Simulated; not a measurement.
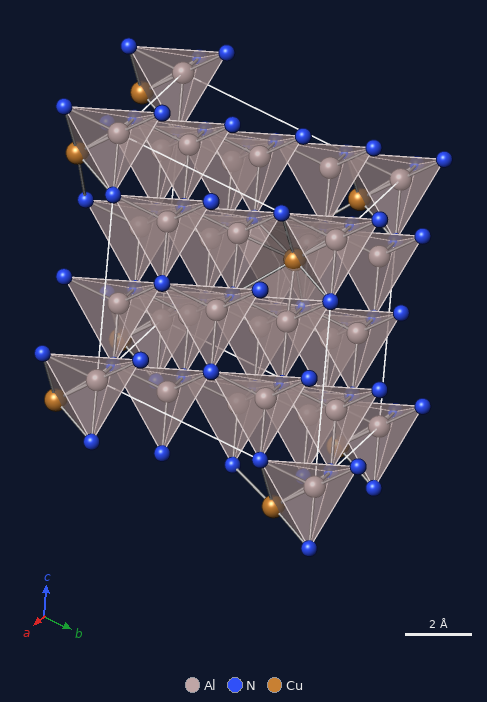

*The starting structure (polyhedral view of the cell of the calculation, seen slightly off an axis; polyhedra are completed across the faces of the cell). An atom can appear more than once, as a periodic image.*

**Run report: Al$_{16}$CuN$_{16}$, geometry relaxation (part 1 of 3)**

- system: Al$_{16}$CuN$_{16}$ (defect cell, 33 atoms in the cell)
- method: DFT PBE, scalar-relativistic, plane waves, PAW, spin-polarised

The structure derives from a Materials Project entry. It belongs to a series of runs on one base structure; here: Cu interstitial, charge +0, atoms relaxed.

Input
```yaml
crystal:
  lattice:
    - [4.4031742003, -4.4031742003, -4.4031742003]
    - [-4.4031742003, -4.4031742003, 4.4031742003]
    - [-4.4031742003, 4.4031742003, -4.4031742003]
  atoms:
    - { symbol: Al, position: [0.25, 0.25, 0.5] }
    - { symbol: Al, position: [0.25, 0.5, 0.25] }
    - { symbol: Al, position: [0.25, 0.75, 0.0] }
    - { symbol: Al, position: [0.0, 0.25, 0.75] }
    - { symbol: Al, position: [0.25, 0.0, 0.75] }
    - { symbol: Al, position: [0.0, 0.5, 0.5] }
    - { symbol: Al, position: [0.0, 0.75, 0.25] }
    - { symbol: Al, position: [0.75, 0.25, 0.0] }
    - { symbol: Al, position: [1.0, 1.0, 1.0] }
    - { symbol: Al, position: [0.75, 0.5, 0.75] }
    - { symbol: Al, position: [0.75, 0.75, 0.5] }
    - { symbol: Al, position: [0.5, 0.25, 0.25] }
    - { symbol: Al, position: [0.75, 0.0, 0.25] }
    - { symbol: Al, position: [0.5, 0.5, 0.0] }
    - { symbol: Al, position: [0.5, 0.75, 0.75] }
    - { symbol: Al, position: [0.5, 0.0, 0.5] }
    - { symbol: "N", position: [0.0, 0.25, 0.5] }
    - { symbol: "N", position: [0.0, 0.5, 0.25] }
    - { symbol: "N", position: [0.0, 0.75, 0.0] }
    - { symbol: "N", position: [0.75, 0.25, 0.75] }
    - { symbol: "N", position: [0.0, 0.0, 0.75] }
    - { symbol: "N", position: [0.75, 0.5, 0.5] }
    - { symbol: "N", position: [0.75, 0.75, 0.25] }
    - { symbol: "N", position: [0.5, 0.25, 0.0] }
    - { symbol: "N", position: [0.75, 0.0, 0.0] }
    - { symbol: "N", position: [0.5, 0.5, 0.75] }
    - { symbol: "N", position: [0.5, 0.75, 0.5] }
    - { symbol: "N", position: [0.25, 0.25, 0.25] }
    - { symbol: "N", position: [0.5, 0.0, 0.25] }
    - { symbol: "N", position: [0.25, 0.5, 0.0] }
    - { symbol: "N", position: [0.25, 0.75, 0.75] }
    - { symbol: "N", position: [0.25, 0.0, 0.5] }
    - { symbol: Cu, position: [0.7708499965, 0.766380759, 0.7633895905], spin: 1.0 }
basis:
  ecutwfc: 420
  xc_grid: 2
kpoints:
  mp_grid: { grid: [2, 2, 2], shift: [0.5, 0.5, 0.5] }
hamiltonian:
  xc: pbe
scf:
  occupations: { method: gaussian, width: 0.02 }
output:
  forces: true
  stress: false
  eigenvalues: true
  populations: true
  write_density: true
  write_potential: true
  elf: true
  volumetric_format: npy
magnetization:
  spin_polarized: true
relax:
  adjacent_minimum: "off"
  f_tol: 0.02
  max_steps: 60
```

Launched with:
```bash
dft run input.yaml --threads 4 --pin off --max-ram 10240MiB --backend cpu --events-out ev --progress --plain --runs-dir out
```

What the program printed
```
Engine: dft, x86_64-unknown-linux-gnu
Pseudopotentials: kind: paw
Pseudopotential: Al, paw, valence charge 3, recommended cutoff 420 eV (normal), Al.paw
Pseudopotential: N, paw, valence charge 5, recommended cutoff 420 eV (normal), N.paw
Pseudopotential: Cu, paw, valence charge 19, recommended cutoff 420 eV (normal), Cu.paw
Functional definition: PBE
  parameter kappa = 0.804
  parameter beta = 0.06672455060314922
  exchange = pbe_x(kappa = kappa, mu = beta*pi^2/3)
  correlation = pbe_c(beta = beta)
Crystal: 33 atoms, lattice volume = 341.474 Å³
Basis set: ecut = 420 eV, 6699 PW (Γ), exchange–correlation on 108×108×108 points (8 copies of the dense FFT grid, shifted against one another)
Bands: 107, of which v1, the nominal top of the filled ones, is band 74 counted from 1 (73 counted from 0)
Symmetry: 1 space group operations
Space group: P1 (ITA 1), of the structure as read, at distance tolerance 7.0e-5 Å
Magnetic group: BNS 1.1 (UNI 1), of the structure as read, at distance tolerance 7.0e-5 Å
k-points: 4 of 8 (time reversal used)
Non-local potential: Al, projectors of the file, l = 0: 2, l = 1: 2, l = 2: 1
Non-local potential: N, projectors of the file, l = 0: 2, l = 1: 2, l = 2: 1
Non-local potential: Cu, projectors of the file, l = 0: 3, l = 1: 2, l = 2: 3, l = 3: 1
PAW form: soft (Blöchl's): semilocal exchange-correlation on the pseudo side does not see the compensation charge
PAW one-centre angular grid: Al, 110 points (default); XC on 64 Gauss nodes
PAW one-centre angular grid: N, 110 points (default); XC on 64 Gauss nodes
PAW one-centre angular grid: Cu, 590 points (default); XC on 64 Gauss nodes
Initial density: superposition of atomic densities (chi_scale 0.1, normalization cell, long waves kept (reshape's long-wave potential 0.26 eV rms))
Starting moments: Σ|m| = 1 μB on 1 of 33 sites
Initial wavefunctions: pseudopotential atomic-orbital guess
Functional: x = pbe(κ = 0.804, μ = 0.2195149727645171), c = pbe(β = 0.06672455060314922)
SCF iter   1: F=—  HF=-21423.493428 eV  |F-HF|=—  |Δ(HF+E_count)|=         —  Δρ=7.80e-2 (↑6.43e-2 ↓7.80e-2)  dr2=7.93e1  dr2_m=1.93e0  M=0.501 μB ∫|m|=0.503 μB  β_m=0.30  ethr=3.10e-3  ⟨swp⟩=6.2  Hψ=3796  notcnv=0  defer=102
preconditioner: auto → Resta (q_TF=auto, 2.371 Å⁻¹)  ε∞=3.8  [insulator: Δε(μ)=0.114 eV  Ē_g=14.211 eV  σ=0.020 eV  W_gap=0.65  n_scr=78 (ndim 8)  ℏωp=23.7 eV  f_vac=0.000  D(μ)=19.34/eV (n_scr^D=200)  ε∞_Penn≈3.8]
spin=Collinear: Resta preconditioning applied to the charge; magnetization (m = ρ↑ − ρ↓) channel mixes plain (no charge-response kernel on spin).
SCF iter   2: F=—  HF=-21405.971799 eV  |F-HF|=—  |Δ(HF+E_count)|=    1.75e1  Δρ=3.79e-2 (↑3.43e-2 ↓3.79e-2)  dr2=1.96e1  dr2_m=9.77e-1  M=0.500 μB ∫|m|=0.503 μB  β_m=0.30  ethr=3.10e-3  ⟨swp⟩=3.0  Hψ=1648  notcnv=0  defer=231
SCF iter   3: F=—  HF=-21401.025256 eV  |F-HF|=—  |Δ(HF+E_count)|=    4.95e0  Δρ=2.17e-2 (↑2.17e-2 ↓2.01e-2)  dr2=2.00e0  dr2_m=5.26e-1  M=0.500 μB ∫|m|=0.501 μB  β_m=0.30  ethr=3.10e-3  ⟨swp⟩=2.8  Hψ=1722  notcnv=0  defer=232
SCF iter   4: F=—  HF=-21400.745817 eV  |F-HF|=—  |Δ(HF+E_count)|=   2.79e-1  Δρ=1.20e-2 (↑1.03e-2 ↓1.20e-2)  dr2=2.71e-1  dr2_m=2.77e-1  M=0.500 μB ∫|m|=0.501 μB  β_m=0.30  ethr=1.36e-3  ⟨swp⟩=2.0  Hψ=1198  notcnv=0  defer=232
SCF iter   5: F=—  HF=-21400.791387 eV  |F-HF|=—  |Δ(HF+E_count)|=   4.56e-2  Δρ=8.88e-3 (↑8.88e-3 ↓5.03e-3)  dr2=8.34e-2  dr2_m=1.47e-1  M=0.500 μB ∫|m|=0.501 μB  β_m=0.30  ethr=1.84e-4  ⟨swp⟩=3.1  Hψ=1200  notcnv=0  defer=230
SCF iter   6: F=—  HF=-21400.790077 eV  |F-HF|=—  |Δ(HF+E_count)|=   1.31e-3  Δρ=6.12e-3 (↑6.12e-3 ↓4.08e-3)  dr2=3.64e-2  dr2_m=7.80e-2  M=0.500 μB ∫|m|=0.502 μB  β_m=0.30  ethr=5.67e-5  ⟨swp⟩=2.2  Hψ=1015  notcnv=0  defer=230
SCF iter   7: F=—  HF=-21400.791714 eV  |F-HF|=—  |Δ(HF+E_count)|=   1.64e-3  Δρ=3.70e-3 (↑3.70e-3 ↓3.60e-3)  dr2=9.75e-4  dr2_m=4.13e-2  M=0.500 μB ∫|m|=0.503 μB  β_m=0.30  ethr=2.48e-5  ⟨swp⟩=3.1  Hψ=1108  notcnv=0  defer=230
Mixer restart at iter 7: flushing history
spin-set hold released at iteration 7 (site moments contracting): the magnetisation degrees of freedom join the quasi-Newton model from the next iteration; the mixer history was flushed
SCF iter   8: F=—  HF=-21400.794733 eV  |F-HF|=—  |Δ(HF+E_count)|=   3.02e-3  Δρ=2.67e-3 (↑2.67e-3 ↓2.66e-3)  dr2=5.06e-4  dr2_m=2.21e-2  M=0.500 μB ∫|m|=0.504 μB  β_m=0.65  ethr=6.64e-7  ⟨swp⟩=2.0  Hψ=1120  notcnv=0  defer=230
SCF iter   9: F=—  HF=-21400.798997 eV  |F-HF|=—  |Δ(HF+E_count)|=   4.26e-3  Δρ=9.64e-5 (↑9.64e-5 ↓7.55e-5)  dr2=4.32e-5  dr2_m=1.45e-5  M=0.500 μB ∫|m|=0.515 μB  β_m=0.73  ethr=3.44e-7  ⟨swp⟩=3.0  Hψ=1391  notcnv=0  defer=230
SCF iter  10: F=—  HF=-21400.799063 eV  |F-HF|=—  |Δ(HF+E_count)|=   6.56e-5  Δρ=1.41e-4 (↑1.27e-4 ↓1.41e-4)  dr2=1.44e-4  dr2_m=3.77e-6  M=0.500 μB ∫|m|=0.517 μB  β_m=0.73  ethr=6.80e-9  ⟨swp⟩=22.0  Hψ=9359  notcnv=0
SCF iter  11: F=—  HF=-21400.799030 eV  |F-HF|=—  |Δ(HF+E_count)|=   3.28e-5  Δρ=4.18e-5 (↑4.18e-5 ↓3.68e-5)  dr2=9.09e-6  dr2_m=1.83e-6  M=0.500 μB ∫|m|=0.517 μB  β_m=0.74  ethr=6.80e-9  ⟨swp⟩=11.0  Hψ=6073  notcnv=0
SCF iter  12: F=—  HF=-21400.799035 eV  |F-HF|=—  |Δ(HF+E_count)|=   5.12e-6  Δρ=1.85e-5 (↑1.85e-5 ↓1.32e-5)  dr2=2.02e-6  dr2_m=3.52e-7  M=0.500 μB ∫|m|=0.518 μB  β_m=0.72  ethr=6.18e-9  ⟨swp⟩=11.0  Hψ=6427  notcnv=0
SCF iter  13: F=—  HF=-21400.799036 eV  |F-HF|=—  |Δ(HF+E_count)|=   1.19e-6  Δρ=7.71e-6 (↑7.71e-6 ↓6.03e-6)  dr2=2.56e-7  dr2_m=7.97e-8  M=0.500 μB ∫|m|=0.518 μB  β_m=0.85  ethr=1.37e-9  ⟨swp⟩=9.0  Hψ=5350  notcnv=0
SCF iter  14: F=-21400.799037 eV  HF=-21400.799037 eV  |F-HF|=1.83e-8  |Δ(HF+E_count)|=   4.71e-7  Δρ=2.02e-6 (↑2.02e-6 ↓1.28e-6)  dr2=1.43e-8  dr2_m=6.45e-9  M=0.500 μB ∫|m|=0.518 μB  ethr=1.74e-10  ⟨swp⟩=8.4  Hψ=4757  notcnv=0
SCF 1 converged in 14 iterations: F = -21400.799037 eV  dr2 = 1.43e-8
  greatest PAW one-centre occupation: 1.000 electrons in one spin orbital (limit 2), on the Cu atom at site 32 (counted from 0), in its partial waves of l = 1
relax step   1: F+E_penalty+E_count = -21400.79903666 eV  Δ(F+E_penalty+E_count) = +0.000e0 eV  max|allowed force component| = 7.106e0 eV/Å  Δτ_max = 0.0000 Å  (14 SCF iters, dr2 threshold 1.00e-5 eV, accepted)
Initial density: handed on by an earlier stage of this run
Starting moments: Σ|m| = 1 μB on 1 of 33 sites; this step starts from the density that it was given
Initial wavefunctions: those handed on with the density
iter 1 solved again at ethr=2.77e-4 eV; its pass at ethr=3.10e-3 eV (dr2=4.07e-1 eV) is discarded
SCF iter   1: F=—  HF=-21403.790509 eV  |F-HF|=—  |Δ(HF+E_count)|=         —  Δρ=4.94e-3 (↑4.94e-3 ↓4.63e-3)  dr2=4.11e-1  dr2_m=1.93e-3  M=0.500 μB ∫|m|=0.526 μB  β_m=0.30  ethr=2.77e-4  ⟨swp⟩=1.0  Hψ=3146  notcnv=0  defer=192
preconditioner: auto → Resta (q_TF=auto, 2.371 Å⁻¹)  ε∞=4.4  [insulator: Δε(μ)=0.135 eV  Ē_g=12.860 eV  σ=0.020 eV  W_gap=0.65  n_scr=78 (ndim 8)  ℏωp=23.7 eV  f_vac=0.000  D(μ)=19.26/eV (n_scr^D=200)  ε∞_Penn≈4.4]
spin=Collinear: Resta preconditioning applied to the charge; magnetization (m = ρ↑ − ρ↓) channel mixes plain (no charge-response kernel on spin).
SCF iter   2: F=—  HF=-21403.723698 eV  |F-HF|=—  |Δ(HF+E_count)|=   6.68e-2  Δρ=3.07e-3 (↑3.07e-3 ↓2.93e-3)  dr2=1.47e-1  dr2_m=9.20e-4  M=0.500 μB ∫|m|=0.526 μB  β_m=0.47  ethr=2.77e-4  ⟨swp⟩=2.4  Hψ=937  notcnv=0  defer=192
SCF iter   3: F=—  HF=-21403.693529 eV  |F-HF|=—  |Δ(HF+E_count)|=   3.02e-2  Δρ=2.08e-3 (↑2.06e-3 ↓2.08e-3)  dr2=4.95e-2  dr2_m=1.24e-4  M=0.500 μB ∫|m|=0.529 μB  β_m=0.42  ethr=9.99e-5  ⟨swp⟩=2.1  Hψ=1623  notcnv=0  defer=220
SCF iter   4: F=—  HF=-21403.681464 eV  |F-HF|=—  |Δ(HF+E_count)|=   1.21e-2  Δρ=4.66e-4 (↑4.66e-4 ↓4.41e-4)  dr2=2.89e-3  dr2_m=1.36e-5  M=0.500 μB ∫|m|=0.530 μB  β_m=0.49  ethr=3.37e-5  ⟨swp⟩=2.5  Hψ=1276  notcnv=0  defer=220
SCF iter   5: F=—  HF=-21403.680997 eV  |F-HF|=—  |Δ(HF+E_count)|=   4.67e-4  Δρ=1.70e-4 (↑1.70e-4 ↓1.65e-4)  dr2=4.94e-4  dr2_m=3.32e-6  M=0.500 μB ∫|m|=0.532 μB  β_m=0.67  ethr=1.97e-6  ⟨swp⟩=2.1  Hψ=1255  notcnv=0  defer=220
iter 6 did not close the SCF: its close was put off for a magnetic moment that had not settled (scf_convergence_deferred on its scf_iter line)
SCF iter   6: F=-21403.680947 eV  HF=-21403.680951 eV  |F-HF|=3.46e-6  |Δ(HF+E_count)|=   4.63e-5  Δρ=4.75e-5 (↑4.75e-5 ↓4.21e-5)  dr2=1.91e-5  dr2_m=1.96e-7  M=0.500 μB ∫|m|=0.533 μB  β_m=0.83  ethr=6.80e-8  ⟨swp⟩=18.5  Hψ=7795  notcnv=0
SCF iter   7: F=-21403.680954 eV  HF=-21403.680954 eV  |F-HF|=3.50e-7  |Δ(HF+E_count)|=   3.53e-6  Δρ=9.77e-6 (↑9.77e-6 ↓9.42e-6)  dr2=1.07e-6  dr2_m=1.51e-8  M=0.500 μB ∫|m|=0.533 μB  ethr=1.30e-8  ⟨swp⟩=8.5  Hψ=5456  notcnv=0
SCF 2 converged in 7 iterations: F = -21403.680954 eV  dr2 = 1.07e-6
[... from here on the iterations of each SCF are left out, up to the last one ...]
relax step   2: F+E_penalty+E_count = -21403.68095388 eV  Δ(F+E_penalty+E_count) = -2.882e0 eV  max|allowed force component| = 3.037e0 eV/Å  Δτ_max = 0.1504 Å  (7 SCF iters, dr2 threshold 1.00e-4 eV, accepted)
preconditioner: auto → Resta (q_TF=auto, 2.371 Å⁻¹)  ε∞=4.4  [insulator: Δε(μ)=0.136 eV  Ē_g=12.781 eV  σ=0.020 eV  W_gap=0.66  n_scr=78 (ndim 8)  ℏωp=23.7 eV  f_vac=0.000  D(μ)=19.28/eV (n_scr^D=200)  ε∞_Penn≈4.4]
spin=Collinear: Resta preconditioning applied to the charge; magnetization (m = ρ↑ − ρ↓) channel mixes plain (no charge-response kernel on spin).
SCF 3 converged in 8 iterations: F = -21404.362955 eV  dr2 = 6.37e-7
relax step   3: F+E_penalty+E_count = -21404.36295536 eV  Δ(F+E_penalty+E_count) = -6.820e-1 eV  max|allowed force component| = 1.264e-1 eV/Å  Δτ_max = 0.1203 Å  (8 SCF iters, dr2 threshold 1.00e-4 eV, accepted)
preconditioner: auto → Resta (q_TF=auto, 2.371 Å⁻¹)  ε∞=4.4  [insulator: Δε(μ)=0.137 eV  Ē_g=12.788 eV  σ=0.020 eV  W_gap=0.67  n_scr=78 (ndim 8)  ℏωp=23.7 eV  f_vac=0.000  D(μ)=19.28/eV (n_scr^D=200)  ε∞_Penn≈4.4]
spin=Collinear: Resta preconditioning applied to the charge; magnetization (m = ρ↑ − ρ↓) channel mixes plain (no charge-response kernel on spin).
SCF 4 converged in 9 iterations: F = -21404.371333 eV  dr2 = 3.35e-9
relax step   4: F+E_penalty+E_count = -21404.37133250 eV  Δ(F+E_penalty+E_count) = -8.377e-3 eV  max|allowed force component| = 1.694e-2 eV/Å  Δτ_max = 0.0141 Å  (9 SCF iters, dr2 threshold 9.99e-7 eV, accepted)
iter 1 solved again at ethr=2.19e-12 eV; its pass at ethr=3.10e-3 eV (dr2=3.22e-9 eV) is discarded
SCF iter   1: F=—  HF=-21404.371333 eV  |F-HF|=—  |Δ(HF+E_count)|=         —  Δρ=6.97e-7 (↑6.97e-7 ↓5.71e-7)  dr2=3.35e-9  dr2_m=4.41e-10  M=0.500 μB ∫|m|=0.561 μB  β_m=0.30  ethr=2.19e-12  ⟨swp⟩=1.9  Hψ=2527  notcnv=0
preconditioner: auto → Resta (q_TF=auto, 2.371 Å⁻¹)  ε∞=4.4  [insulator: Δε(μ)=0.137 eV  Ē_g=12.789 eV  σ=0.020 eV  W_gap=0.67  n_scr=78 (ndim 8)  ℏωp=23.7 eV  f_vac=0.000  D(μ)=19.28/eV (n_scr^D=200)  ε∞_Penn≈4.4]
spin=Collinear: Resta preconditioning applied to the charge; magnetization (m = ρ↑ − ρ↓) channel mixes plain (no charge-response kernel on spin).
iter 2 did not close the SCF: its close was put off for a magnetic moment that had not settled (scf_convergence_deferred on its scf_iter line)
SCF iter   2: F=-21404.371333 eV  HF=-21404.371333 eV  |F-HF|=1.32e-9  |Δ(HF+E_count)|=  6.95e-10  Δρ=4.24e-7 (↑4.24e-7 ↓3.78e-7)  dr2=9.95e-10  dr2_m=3.45e-10  M=0.500 μB ∫|m|=0.561 μB  β_m=0.39  ethr=2.19e-12  ⟨swp⟩=6.0  Hψ=3184  notcnv=0
iter 3 did not close the SCF: its close was put off for a magnetic moment that had not settled (scf_convergence_deferred on its scf_iter line)
SCF iter   3: F=-21404.371333 eV  HF=-21404.371333 eV  |F-HF|=9.90e-10  |Δ(HF+E_count)|=   1.34e-9  Δρ=3.51e-7 (↑3.51e-7 ↓2.64e-7)  dr2=4.40e-10  dr2_m=2.31e-10  M=0.500 μB ∫|m|=0.561 μB  β_m=0.59  ethr=1.00e-12  ⟨swp⟩=4.2  Hψ=3621  notcnv=0
SCF iter   4: F=-21404.371333 eV  HF=-21404.371333 eV  |F-HF|=2.40e-10  |Δ(HF+E_count)|=   1.87e-9  Δρ=1.97e-7 (↑1.97e-7 ↓1.71e-7)  dr2=1.74e-10  dr2_m=7.82e-11  M=0.500 μB ∫|m|=0.561 μB  ethr=1.00e-12  ⟨swp⟩=4.5  Hψ=3814  notcnv=0
SCF 5 converged in 4 iterations: F = -21404.371333 eV  dr2 = 1.74e-10
relax step   5: F+E_penalty+E_count = -21404.37133251 eV  Δ(F+E_penalty+E_count) = -4.482e-9 eV  max|allowed force component| = 1.693e-2 eV/Å  Δτ_max = 0.0000 Å  (4 SCF iters, accepted)
```

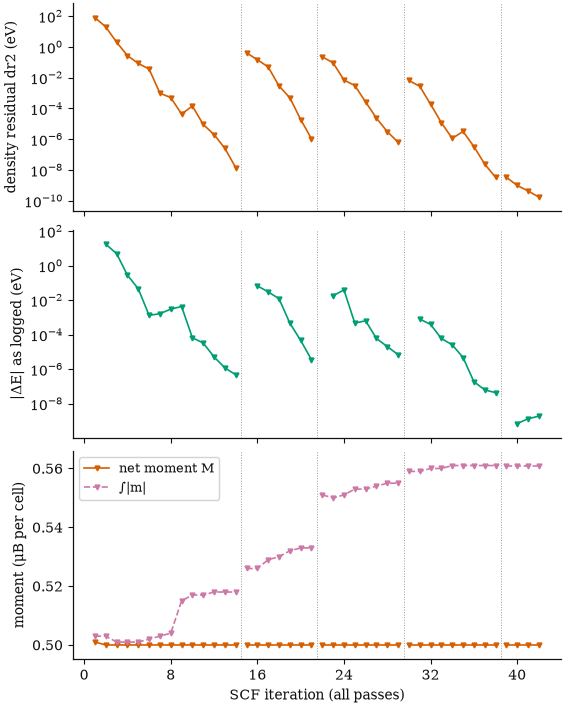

*Convergence of the self-consistent field: density residual dr2, size of the energy change and magnetic moment against the SCF iteration. The dotted lines part the SCF passes of the relaxation: geometry steps, rejected trials and re-solves on a re-selected basis.*

The 5 passes take 4 to 14 iterations each, 42 in all. The net moment stays at 0.5 μB per cell.

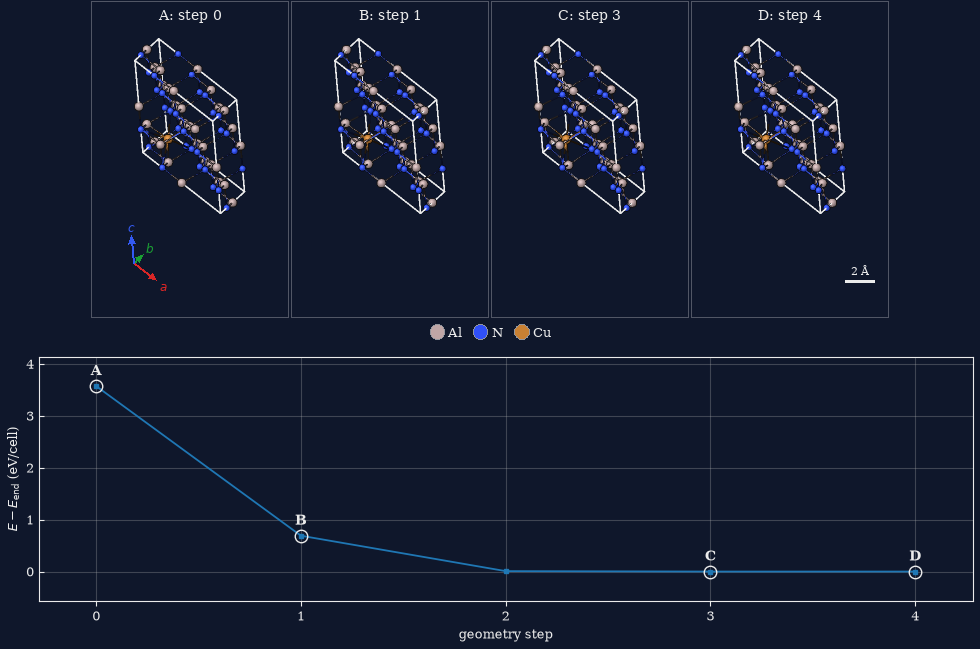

*Frames of the relaxation (ball-and-stick view of the cell of the calculation (origin shifted), seen slightly off an axis) above the curves, on which the letters mark them (the first geometry is step 0 here and step 1 in the log).*

Cost: the PBE relaxation behind this (33 atoms in its input) needed 30 s (wall time) on 4 threads of AMD EPYC 9R45 (Zen 5), with a peak memory of 1.2 GiB. The host was shared, so the time is rough. The program was a development build.
